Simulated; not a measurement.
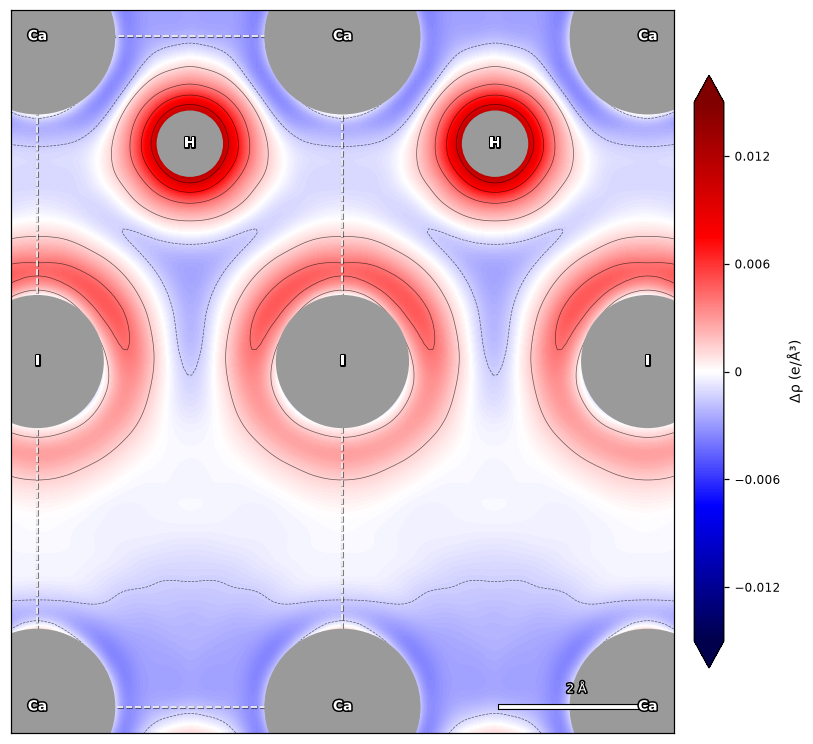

CaHI: difference of two self-consistent densities at the same geometry, ρ(r2SCAN) − ρ(PBE), on the (010) plane of the conventional cell. Grey discs cover the cores, where the PAW densities can't be compared. Cores are masked to 1.0 Å (Ca), 0.4 Å (H) and 0.9 Å (I).

Space group P4/nmm; not relaxed (largest force 0.9 eV/Å). Spin-orbit coupling, left out here, splits and shifts the levels of such heavy elements, by tenths of an eV up to several eV.

Both runs: unnamed code, scalar-relativistic, plane waves and PAW, same cutoff, k-points and PAW files (made with PBE).

### How does the change of level move the electrons?

Against PBE, and outside the masked cores, the largest gain lies at the edge of the masked core of H, and the largest loss, 0.004 e/Å³, lies 1.2 Å from a calcium nucleus.
- Bader charges are Ca +1.48, H −0.73 and I −0.75 e with PBE and Ca +1.54, H −0.76 and I −0.78 e with r2SCAN.
- At this volume the pressure is −1 GPa with PBE and −1 GPa with r2SCAN.
- The gap on the mesh is 3.31 eV with PBE and 3.81 eV with r2SCAN.

Run times: 38 s (r2SCAN) and 30 s (base cell), on 2 threads of Arm Neoverse N1, with other jobs on the host.
